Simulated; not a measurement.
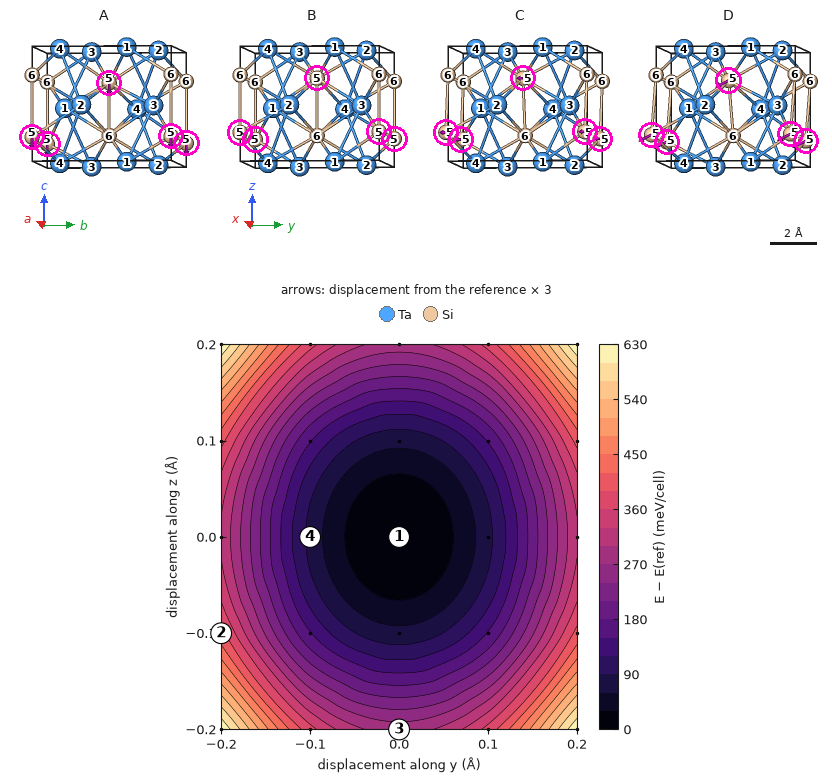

Energy scan for a crystal of Ta$_{2}$Si (I4/mcm), in which Si5 (one in each cell of 6 atoms) is moved over the plane of the Cartesian directions y and z, all else fixed. The map is interpolated between the computed points (dots). The frames are shuffled; each belongs to one numbered point. Style: ball-and-stick. Shown: the conventional cell (2 times the calculation's cell), nearly along the normal of the scanned plane. The ringed atoms are those of the scanned coordinates. Purple arrows: displacements from the reference. Lengths and directions refer to the drawn axes.

Theory: DFT PBEsol, scalar-relativistic, plane waves, PAW. (plane-wave cutoff 420 eV; k-point mesh 12 × 12 × 12; occupations gaussian; smearing width 0.15 eV; no spin polarisation). Energies (free energies at the smearing named) are counted from the relaxed crystal.

> Which frame belongs to which numbered point?

Point 1 is frame B, at (0.00, 0.00) and 0 meV/cell; 2 is frame D, at (−0.20, −0.10) and 401 meV/cell; 3 is frame A, at (0.00, −0.20) and 288 meV/cell; 4 is frame C, at (−0.10, 0.00) and 81 meV/cell. In pairs of (displacement along y (Å); displacement along z (Å)): the lowest computed point lies at (0.00, 0.00) (0 meV/cell), the highest at (−0.20, −0.20), (0.20, −0.20), (0.20, 0.20), (−0.20, 0.20) (627 meV/cell).  Over the ranges scanned the energy rises by about as much along both axes.

Cost: 9 of the runs behind this (PBEsol single point; inputs of 6 atoms) needed 4.5 to 36 s of wall time each (median 27 s), on 2 threads of AMD EPYC 9R45 (Zen 5). Launch command: `dft run input.yaml --threads 2 --pin off --max-ram 5120MiB --backend cpu --events-out ev --progress --plain --runs-dir out`. The hosts were shared, so the times are rough. The program was a development build.
